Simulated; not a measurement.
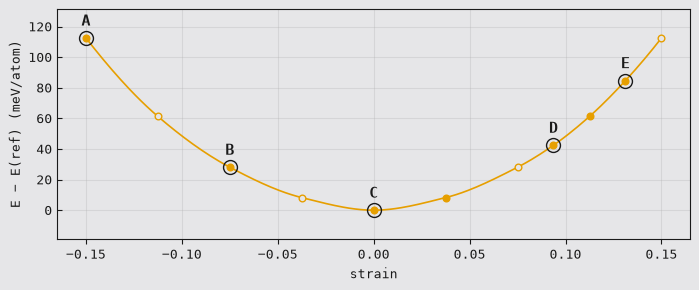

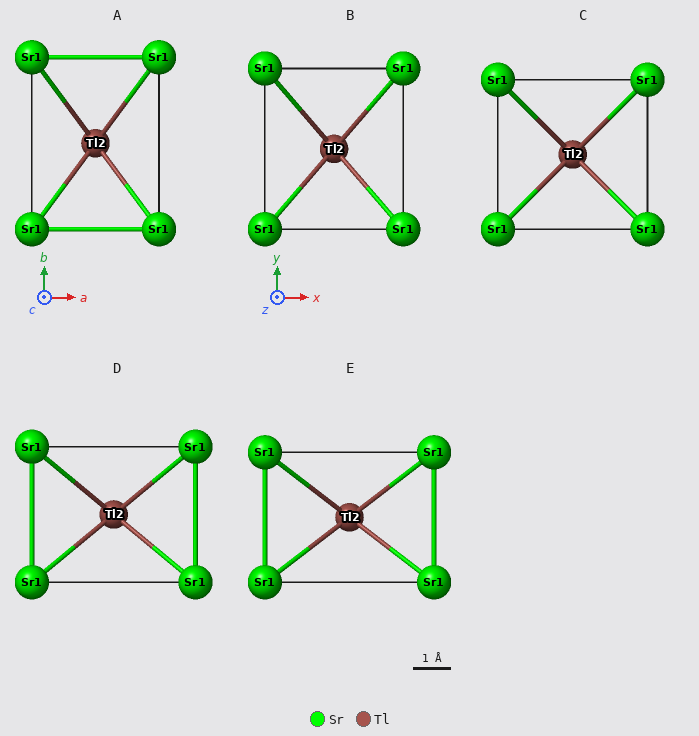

A scan of solid SrTl (Pm-3m): the cell is strained along x and oppositely along y, with the atoms kept at their fractional coordinates. x, y and z are the Cartesian axes of the input. The lettered frames are marked on the plot. Hollow markers are points alike by symmetry, not computed again. The picture is a ball-and-stick view of the cell of the calculation, seen along the c axis.

The calculation used DFT PBE, scalar-relativistic, plane waves, PAW. Set-up: plane-wave cutoff 420 eV; k-point mesh 14 × 14 × 14; occupations gaussian; smearing width 0.15 eV; no spin polarisation. Energies (free energies at the smearing named) are counted from the relaxed crystal.

### What does the scan show?

The lowest computed point lies at the strain 0.00 (0.0 meV/atom). The end points stand at 112.5 meV/atom (−0.15) and 112.5 meV/atom (0.15). The distortion takes the space group from Pm-3m to Pmmm. At the strain −0.15 the cell of the drawing goes a 4.112 → 3.495 Å, b 4.112 → 4.729 Å.

Time and hardware: 7 of the runs behind this (PBE single point; inputs of 2 atoms) needed 6 to 29 s of wall time each (median 24 s), on one thread of AMD EPYC 7R43 (Zen 3). The hosts were shared with other jobs. The program was a development build.
